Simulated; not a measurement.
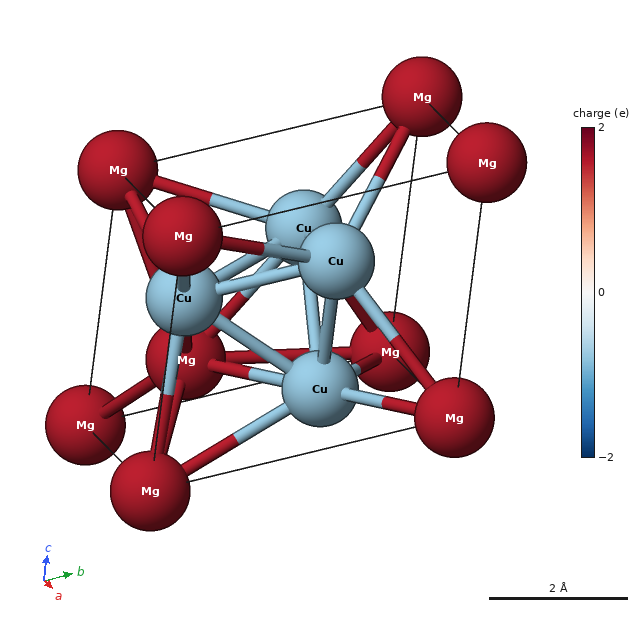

Crystal structure, ball-and-stick style, seen slightly off an axis. One simulation cell is framed, with atoms on its boundary repeated. The atoms of this MgCu2 cell are coloured by their Bader charge.

Setup: DFT r2SCAN, scalar-relativistic, plane waves, PAW; a 500 eV plane-wave basis, a 10×10×10 k-point grid, Gaussian smearing of 0.1 eV, no spin polarisation.

### What do the colours say about charge transfer?

Most positive: Mg; most negative: Cu. Charges: about Mg +1.6 e; Cu -0.8 e.

Its origin is a structure as deposited in the Crystallography Open Database. Earlier steps of the study may have refined or changed the cell and positions. An electronic-structure calculation with the program was run on it.

Run time: the r2SCAN single point behind this (6 atoms in its input) took 2.2 min (wall time) on one thread of Arm Neoverse V2. The host was shared, and the program was a development build.
